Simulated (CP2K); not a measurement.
# Energy of Te along an even scaling of the cell

System: Te (P3₁21, 3 atoms in the cell).
Method: Kohn-Sham DFT of a periodic cell, PBE, GTH-PBE with UZH-TZVP basis, no spin polarisation (CP2K 2026.2).

The 6 runs differ only in the geometry, by an even scaling of the cell at fixed fractional positions. The structure derives from an entry of the Crystallography Open Database.

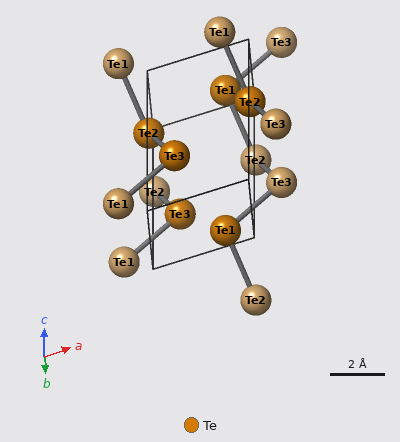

Figure 1. The structure of run 4 (ball-and-stick view of the cell of the calculation, seen at an oblique angle; neighbours outside the cell are drawn fainter; atoms are numbered from 1 in the order of the input).

### Input of run 4
```
&GLOBAL
  PROJECT te_eos
  RUN_TYPE ENERGY_FORCE
  PRINT_LEVEL LOW
&END GLOBAL
&FORCE_EVAL
  METHOD QS
  STRESS_TENSOR ANALYTICAL
  &DFT
    BASIS_SET_FILE_NAME BASIS_MOLOPT_UZH
    POTENTIAL_FILE_NAME POTENTIAL_UZH
    WFN_RESTART_FILE_NAME previous-RESTART.kp
    &MGRID
      CUTOFF 450
      REL_CUTOFF 60
      NGRIDS 5
    &END MGRID
    &QS
      METHOD GPW
      EPS_DEFAULT 1.0E-10
    &END QS
    &KPOINTS
      SCHEME MONKHORST-PACK 7 7 5
      GAMMA_CENTERED T
      SYMMETRY T
      SYMMETRY_BACKEND SPGLIB
    &END KPOINTS
    &SCF
      SCF_GUESS RESTART
      EPS_SCF 1.0E-6
      MAX_SCF 100
      ADDED_MOS 12
      CHOLESKY OFF
      EPS_EIGVAL 1.0E-7
      &DIAGONALIZATION ON
        ALGORITHM STANDARD
      &END DIAGONALIZATION
      &MIXING ON
        METHOD BROYDEN_MIXING
        ALPHA 0.4
        BETA 1.5
        NBUFFER 8
      &END MIXING
      &SMEAR ON
        METHOD FERMI_DIRAC
        ELECTRONIC_TEMPERATURE [K] 580.226
      &END SMEAR
    &END SCF
    &XC
      &XC_FUNCTIONAL PBE
      &END XC_FUNCTIONAL
    &END XC
    &PRINT
      &KPOINTS ON
      &END KPOINTS
      &MULLIKEN ON
      &END MULLIKEN
      &MO ON
        ENERGIES T
        OCCUPATION_NUMBERS T
        &EACH
          QS_SCF 0
        &END EACH
        ADD_LAST NUMERIC
      &END MO
    &END PRINT
  &END DFT
  &SUBSYS
    &CELL
      ABC 4.4834975484 4.4834975484 5.9632329314
      ALPHA_BETA_GAMMA 90.0000000000 90.0000000000 120.0000000001
      PERIODIC XYZ
    &END CELL
    &COORD
      SCALED
      Te  0.7310000000 0.7310000000 0.0000000000
      Te  0.0000000000 0.2690000000 0.6666666667
      Te  0.2690000000 0.0000000000 0.3333333333
    &END COORD
    &KIND Te
      BASIS_SET TZVP-MOLOPT-PBE-GTH-q6
      POTENTIAL GTH-PBE-q6
    &END KIND
    &PRINT
      &ATOMIC_COORDINATES ON
      &END ATOMIC_COORDINATES
      &CELL ON
      &END CELL
      &SYMMETRY ON
      &END SYMMETRY
    &END PRINT
  &END SUBSYS
  &PRINT
    &FORCES ON
    &END FORCES
    &STRESS_TENSOR ON
    &END STRESS_TENSOR
  &END PRINT
&END FORCE_EVAL
```

Command:
```bash
OMP_NUM_THREADS=1 cp2k.psmp -i te_eos.inp -o te_eos.out
```

Run 2 has the same physical settings and fractional positions; its lattice vectors (Å) are:
```
   4.393803    0.000000    0.000000
  -2.196902    3.805145    0.000000
   0.000000    0.000000    5.843936
```

### Results, with one run withheld

| run | volume per atom (Å³) | free energy per atom, from the lowest run given (meV) | pressure (GPa) | gap on the mesh (eV) |
| --- | --- | --- | --- | --- |
| 1 | 31.890 | 61.25 | 6.05 | 0.60 |
| 2 | 32.568 | ? | ? | ? |
| 3 | 33.247 | 21.88 | 3.35 | 0.62 |
| 4 | 34.604 | 3.03 | 1.18 | 0.63 |
| 5 | 35.282 | 0.00 | 0.26 | 0.63 |
| 6 | 35.961 | 0.66 | −0.56 | 0.63 |

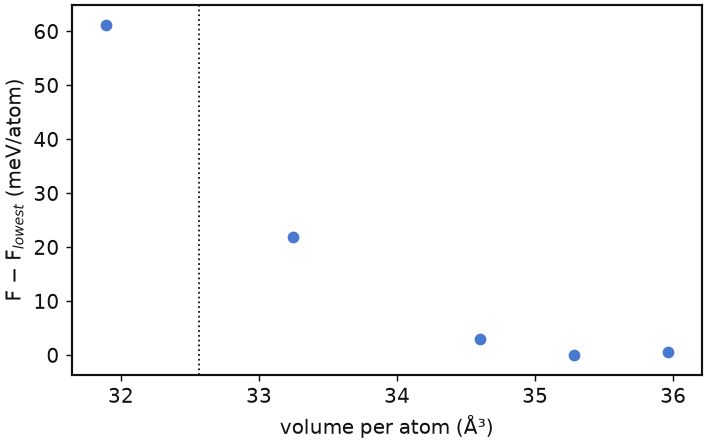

Figure 2. Free energy per atom of the runs given; the dotted line marks run 2.

Estimate the energy of run 2 from the others.

A cubic polynomial in V^(−2/3) (the Birch–Murnaghan form), fitted to the 5 runs given, misses them by under 0.01 meV per atom. With x = V^(−2/3) − 0.09501 Å⁻², it reads F = 7.3604 + 6259.6 x + 1.3119e+06 x² + 4.6373e+06 x³ (meV per atom). At run 2 it gives 38.73 meV per atom, and the run itself gives 38.71. The slope of the fit gives a pressure −dF/dV of 4.62 GPa there, and the run prints 4.62 GPa. The fit has its minimum at 35.492 Å³ per atom, where V d²F/dV² gives 44 GPa. Cell shape and fractional positions are held, so this is the stiffness under even scaling; the relaxed bulk modulus wasn't computed and can be far lower in a crystal of layers, chains or molecules like this one. The gap on the mesh goes, without turning, from 0.60 eV in run 1 to 0.63 eV in run 6; run 2 has 0.61 eV. These are gaps of this functional on this mesh, which can miss the band edges; they aren't the measured gap.

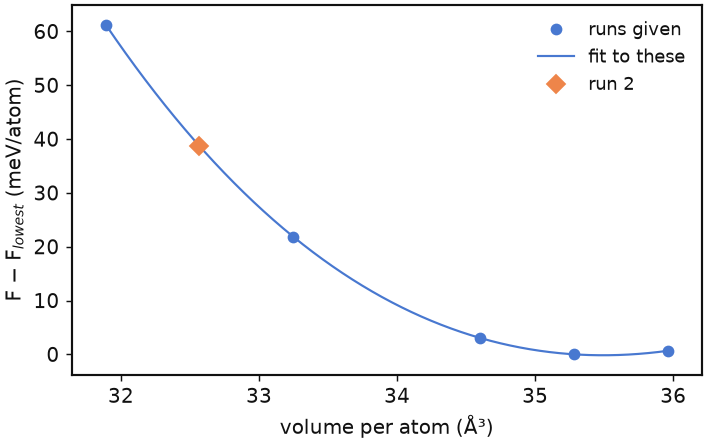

Figure 3. The fit and the withheld run.

### Some lines of the output (run 2)
```
[...]
 CELL| Volume [angstrom^3]:                                            97.705124
 CELL_REF| Volume [angstrom^3]:                                        97.705124
                        Smear method:                                FERMI_DIRAC
  Step     Update method      Time    Convergence         Total energy    Change
  Fermi energy:                                                 0.19359242019751
  Total energy:                                               -24.48407717557269
  Total energy (extrapolated to T->0):                        -24.48407538088688
 MO| E(Fermi):            0.193592 a.u.          5.267918 eV
 MO| Band gap:            0.127970 a.u.          3.482248 eV
 MO| Band gap:            0.195995 a.u.          5.333282 eV
```

Run times: 6 timed runs behind this (PBE single point; inputs of 3 atoms) took 7.5 to 9.4 s of wall time each (median 8.5 s), on one thread of Arm Neoverse V1. The hosts were shared with other jobs, which can slow a run.
